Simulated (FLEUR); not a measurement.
# Energy of LiMoO₂ along an even scaling of the cell

System: LiMoO₂ (4 atoms in the cell).
Method: Kohn-Sham DFT of a periodic cell, PBE, all-electron, no spin polarisation (FLEUR MaX-R8.1 (patched build s14)).

The 7 runs differ only in the geometry, by an even scaling of the cell at fixed fractional positions. The structure derives from a Materials Project entry.

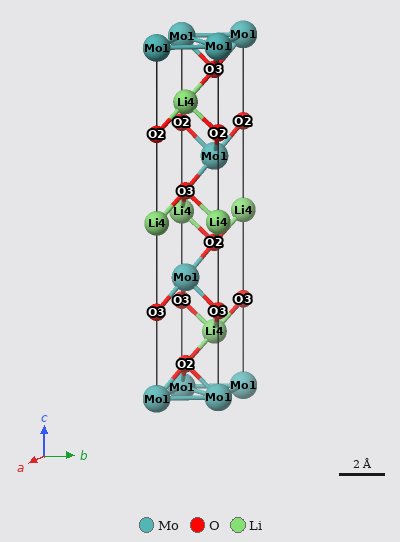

Figure 1. The structure of run 4 (ball-and-stick view of the cell 3 times as large as that of the calculation, set on its symmetry axes, seen slightly off an axis; atoms are numbered from 1 in the order of the input).

## Input of run 4
```
<?xml version="1.0" encoding="UTF-8" standalone="no"?>
<fleurInput fleurInputVersion="0.39">
   <comment>
      LiMoO2                                                                                              
   </comment>
   <calculationSetup>
      <cutoffs Kmax="4.62" Gmax="14.3" GmaxXC="14.3" numbands="0"/>
      <scfLoop itmax="60" minDistance="0.00001" maxIterBroyd="15" imix="Anderson" alpha="0.05" precondParam="0.0" spinf="2.0"/>
      <coreElectrons ctail="T" frcor="F" kcrel="0" coretail_lmax="0"/>
      <xcFunctional name="pbe" relativisticCorrections="F"/>
      <magnetism jspins="1"/>
      <soc l_soc="F" theta="0.0" phi="0.0" spav="F"/>
      <expertModes spex="0" secvar="F"/>
      <geometryOptimization l_f="T" forcealpha="1.0" forcemix="BFGS" epsdisp="0.0005" epsforce="0.0002"/>
      <ldaU l_linMix="F" mixParam="0.05" spinf="1.0"/>
   </calculationSetup>
   <cell>
      <bzIntegration valenceElectrons="29.0" mode="hist" fermiSmearingEnergy="0.00183747">
         <kPointListSelection listName="default-1"/>
         <!-- k-points included here -->
         <xi:include xmlns:xi="http://www.w3.org/2001/XInclude" href="kpts.xml"> </xi:include>
      </bzIntegration>
      <!-- symmetry operations included here -->
      <xi:include xmlns:xi="http://www.w3.org/2001/XInclude" href="sym.xml"> </xi:include>
      <bulkLattice scale="1.0">
         <bravaisMatrix>
            <row-1>    2.6165810814459394     1.5106837917773346    10.1097213536425095</row-1>
            <row-2>   -2.6165810814459394     1.5106837917773346    10.1097213536425095</row-2>
            <row-3>    0.0000000000000000    -3.0213675835546692    10.1097213536425095</row-3>
         </bravaisMatrix>
      </bulkLattice>
   </cell>
   <atomSpecies>
      <species name="Molybdenum (Mo)" element="Mo" atomicNumber="42">
         <mtSphere radius="1.86" gridPoints="635" logIncrement="0.02"/>
         <atomicCutoffs lmax="8" lnonsphr="6"/>
         <electronConfig flipSpins="F">
            <coreConfig>(1s1/2) (2s1/2) (2p1/2) (2p3/2) (3s1/2) (3p1/2) (3p3/2) (3d3/2) (3d5/2)</coreConfig>
            <valenceConfig>(4s1/2) (4p1/2) (4p3/2) (5s1/2) (4d3/2) (4d5/2)</valenceConfig>
            <stateOccupation state="(5s1/2)" spinUp="0.500000" spinDown="0.500000"/>
            <stateOccupation state="(4d3/2)" spinUp="1.000000" spinDown="1.000000"/>
            <stateOccupation state="(4d5/2)" spinUp="1.500000" spinDown="1.500000"/>
         </electronConfig>
         <energyParameters s="5" p="5" d="4" f="4"/>
         <lo type="SCLO" l="0" n="4" eDeriv="0"/>
         <lo type="SCLO" l="1" n="4" eDeriv="0"/>
         <lo type="SCLO" l="1" n="4" eDeriv="1"/>
         <lo type="SCLO" l="2" n="4" eDeriv="2"/>
         <lo type="SCLO" l="3" n="4" eDeriv="2"/>
      </species>
      <species name="Oxygen (O)" element="O" atomicNumber="8">
         <mtSphere radius="1.74" gridPoints="593" logIncrement="0.018"/>
         <atomicCutoffs lmax="8" lnonsphr="6"/>
         <electronConfig flipSpins="F">
            <coreConfig>(1s1/2)</coreConfig>
            <valenceConfig>(2s1/2) (2p1/2) (2p3/2)</valenceConfig>
            <stateOccupation state="(2p1/2)" spinUp="0.666667" spinDown="0.666667"/>
            <stateOccupation state="(2p3/2)" spinUp="1.333333" spinDown="1.333333"/>
         </electronConfig>
         <energyParameters s="2" p="2" d="3" f="4"/>
         <lo type="SCLO" l="0" n="2" eDeriv="2"/>
         <lo type="SCLO" l="1" n="2" eDeriv="2"/>
         <lo type="SCLO" l="2" n="3" eDeriv="2"/>
      </species>
      <species name="Lithium (Li)" element="Li" atomicNumber="3">
         <mtSphere radius="1.74" gridPoints="593" logIncrement="0.016"/>
         <atomicCutoffs lmax="8" lnonsphr="6"/>
         <electronConfig flipSpins="F">
            <coreConfig></coreConfig>
            <valenceConfig>(1s1/2) (2s1/2)</valenceConfig>
            <stateOccupation state="(2s1/2)" spinUp="0.500000" spinDown="0.500000"/>
         </electronConfig>
         <energyParameters s="2" p="2" d="3" f="4"/>
         <lo type="SCLO" l="0" n="1" eDeriv="0"/>
         <lo type="SCLO" l="1" n="2" eDeriv="2"/>
         <lo type="SCLO" l="2" n="3" eDeriv="2"/>
      </species>
   </atomSpecies>
   <atomGroups>
      <atomGroup species="Molybdenum (Mo)">
         <relPos label="                   1">.0000000000 .0000000000 .0000000000</relPos>
         <force calculate="T" relaxXYZ="TTT"/>
      </atomGroup>
      <atomGroup species="Oxygen (O)">
         <relPos label="                   2">-.2463932100 -.2463932100 -.2463932100</relPos>
         <relPos label="                   3">.2463932100 .2463932100 .2463932100</relPos>
         <force calculate="T" relaxXYZ="TTT"/>
      </atomGroup>
      <atomGroup species="Lithium (Li)">
         <relPos label="                   4">1.000/2.000 1.000/2.000 1.000/2.000</relPos>
         <force calculate="T" relaxXYZ="TTT"/>
      </atomGroup>
   </atomGroups>
   <output dos="F" band="F" slice="F">
      <checks vchk="F" cdinf="F"/>
      <bandDOS minEnergy="-.5*Htr" maxEnergy="0.5*Htr" sigma="0.015" storeEVData="T"/>
      <vacuumDOS vacdos="F" integ="F" star="F" nstars="0" locx1="0.0" locy1="0.0" locx2="0.0" locy2="0.0" nstm="0" tworkf="0.0"/>
      <unfoldingBand unfoldBand="F" supercellX="1" supercellY="1" supercellZ="1"/>
      <plotting iplot="0" polar="F">
         <plot TwoD="T" vec1="  1.0  0.0  0.0" vec2="  0.0  1.0  0.0" vec3="  0.0  0.0  1.0" zero="  0.0  0.0  0.0" file="plot"/>
      </plotting>
      <chargeDensitySlicing numkpt="0" minEigenval="0.0" maxEigenval="0.0" nnne="0" pallst="F"/>
      <specialOutput eonly="F"/>
      <magneticCircularDichroism mcd="F" energyLo="-10.0" energyUp="0.0"/>
   </output>
  <!-- We include the file relax.xml here to enable relaxations (see documentation) -->
  <xi:include xmlns:xi="http://www.w3.org/2001/XInclude" href="relax.xml"> <xi:fallback/> </xi:include>
</fleurInput>
```

Command:
```bash
inpgen -f crystal.txt -profile fastHighL; fleur
```

Lattice vectors (Å) and fractional positions of run 4:
```
   1.384635    0.799419    5.349834
  -1.384635    0.799419    5.349834
   0.000000   -1.598839    5.349834
Mo  0.000000  0.000000  0.000000
O   0.753607  0.753607  0.753607
O   0.246393  0.246393  0.246393
Li  0.500000  0.500000  0.500000
```

Run 3 has the same physical settings and fractional positions; its lattice vectors (Å) are:
```
   1.375342    0.794054    5.313928
  -1.375342    0.794054    5.313928
   0.000000   -1.588108    5.313928
```

## Results, with one run withheld

```csv
run,volume per atom (Å³),"free energy per atom, from the lowest run given (meV)"
1,8.350,44.40
2,8.527,23.72
3,8.705,?
4,8.883,2.13
5,9.060,0.00
6,9.238,2.80
7,9.416,10.06
```

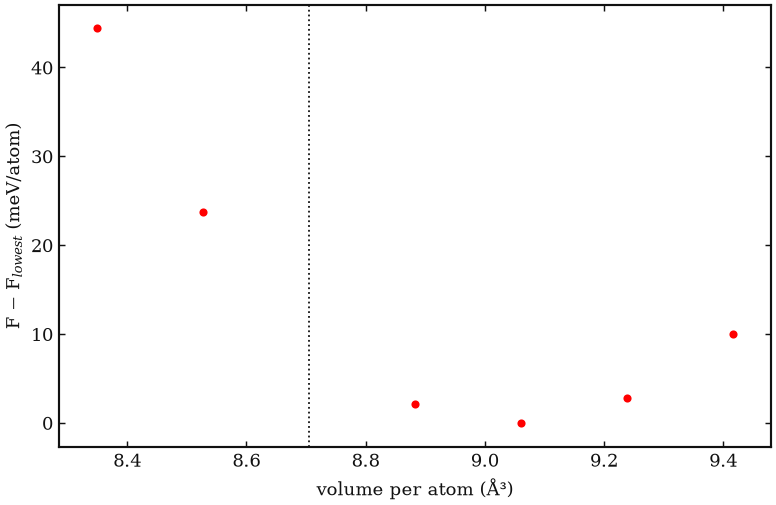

Figure 2. Free energy per atom of the runs given; the dotted line marks run 3.

Estimate the energy of run 3 from the others.

A cubic polynomial in V^(−2/3) (the Birch–Murnaghan form), fitted to the 6 runs given, misses them by at most 0.01 meV per atom. With x = V^(−2/3) − 0.23287 Å⁻², it reads F = 1.7317 + 1392.2 x + 2.7723e+05 x² + 3.583e+05 x³ (meV per atom). At run 3 it gives 9.83 meV per atom, and the run itself gives 9.88. The fit has its minimum at 9.045 Å³ per atom, where V d²F/dV² gives 229 GPa. Cell shape and fractional positions are held, so this is the stiffness under even scaling; the relaxed bulk modulus wasn't computed.

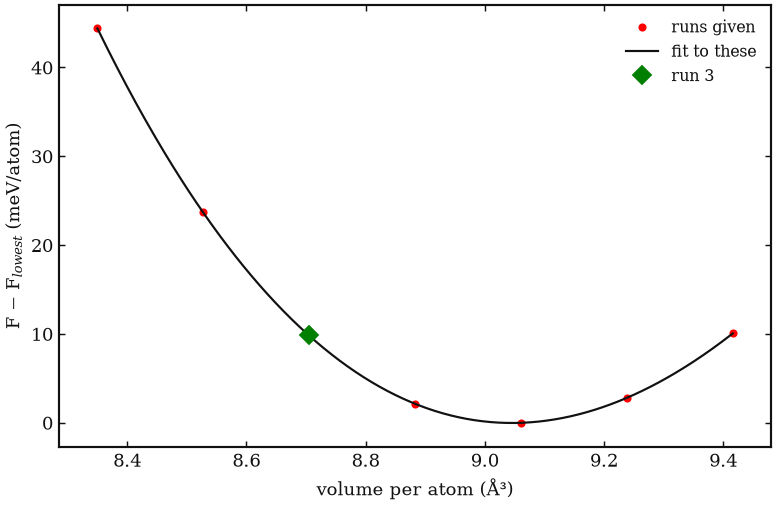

Figure 3. The fit and the withheld run.

## Output (run 3)
```
Welcome to FLEUR        (www.flapw.de)
      MaX-Release 8.1          (www.max-centre.eu)

 ========== k-point set info ==========
 Selected k-point list: default-1
 k-point list type: mesh
 11 x 11 x 11
 Number of k points: 146

 ------------Calculation Setup---------------------------
 Number of OMP-threads    :            1
 Number of basis functions:          541
 Approximate size of matrices (H+S) per k-point:         0.004 GB
 --------------------------------------------------------

 Iteration:     1   Distance:      32.44744240 me/bohr^3

 Iteration:     2   Distance:      27.08393723 me/bohr^3

 Iteration:     3   Distance:       9.54837619 me/bohr^3

 Iteration:     4   Distance:      15.59567292 me/bohr^3

 Iteration:     5   Distance:       6.27064210 me/bohr^3

 Iteration:     6   Distance:       1.35943481 me/bohr^3

 Iteration:     7   Distance:       2.10929272 me/bohr^3

 Iteration:     8   Distance:       0.35628074 me/bohr^3

 Iteration:     9   Distance:       0.35232673 me/bohr^3

 Iteration:    10   Distance:       0.06202012 me/bohr^3

 Iteration:    11   Distance:       0.04023041 me/bohr^3

 Iteration:    12   Distance:       0.00854740 me/bohr^3

 Iteration:    13   Distance:       0.00593490 me/bohr^3

 Iteration:    14   Distance:       0.00159838 me/bohr^3

 Iteration:    15   Distance:       0.00149159 me/bohr^3

 Iteration:    16   Distance:       0.00115424 me/bohr^3

 Iteration:    17   Distance:       0.00029043 me/bohr^3

 Iteration:    18   Distance:       0.00013979 me/bohr^3

 Iteration:    19   Distance:       0.00002071 me/bohr^3

 Iteration:    20   Distance:       0.00001750 me/bohr^3

 Iteration:    21   Distance:       0.00000660 me/bohr^3

 ********************************************************************
 Run finished successfully
 Stop message:
   all done
 ********************************************************************
```

Notes: The cell holds an odd number of electrons but the run has no spin polarisation, so it comes out as a metal.

Wall times with 4 atoms in the input: PBE equation of state (6 runs), 1.9 to 3 min each; PBE single point, 4.8 min. They ran on one thread of Intel Xeon 6975P-C (Granite Rapids). This isn't a like-for-like benchmark. The hosts were shared with other jobs.
